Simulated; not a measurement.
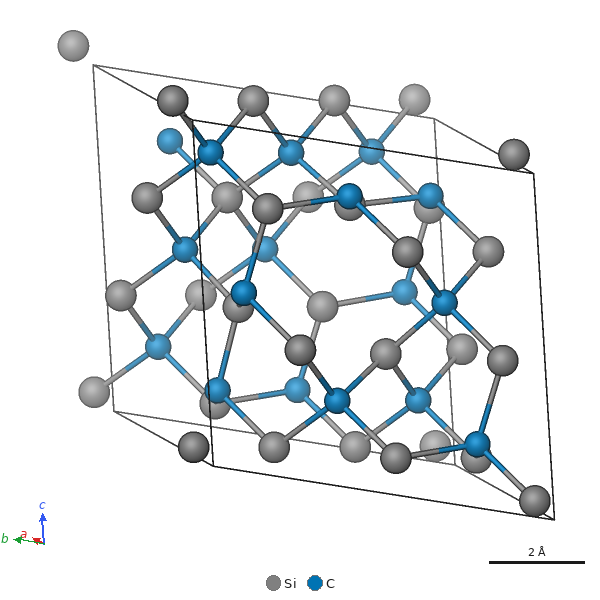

We look at a ball-and-stick model of the crystal from a general direction. The outline marks the supercell. The host is SiC, in a cell of 36 sites, and the cell carries a charge of +3.

Where does the cell differ from the host, and how?

A carbon vacancy. Around the empty site lie four Si at about 2.0 to 2.1 Å.

The calculation: DFT PBE, scalar-relativistic, plane waves, PAW, with plane-wave cutoff 420 eV, the zone sampled with 2×2×2 points, Gaussian smearing of 0.01 eV, collinear spins.

Is a magnetic moment found?

No net moment in this solution; with an odd number of electrons that comes from partly filled bands.

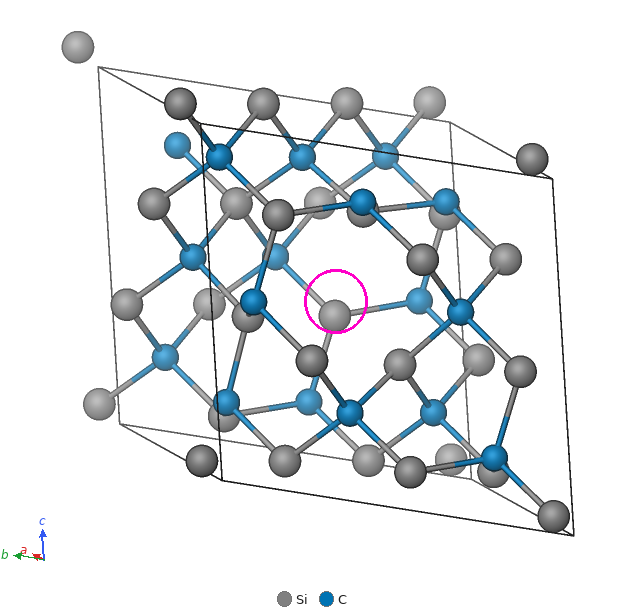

The same cell with a ring at the defect's site.

The atoms were relaxed in the host's cell with DFT PBE, scalar-relativistic, plane waves, PAW.

Cost: the PBE relaxation behind this (35 atoms in its input) took 40 s (wall time) on 4 threads of Arm Neoverse V1, with a peak memory of 1.1 GiB. The machine was shared, and the program was a development build.
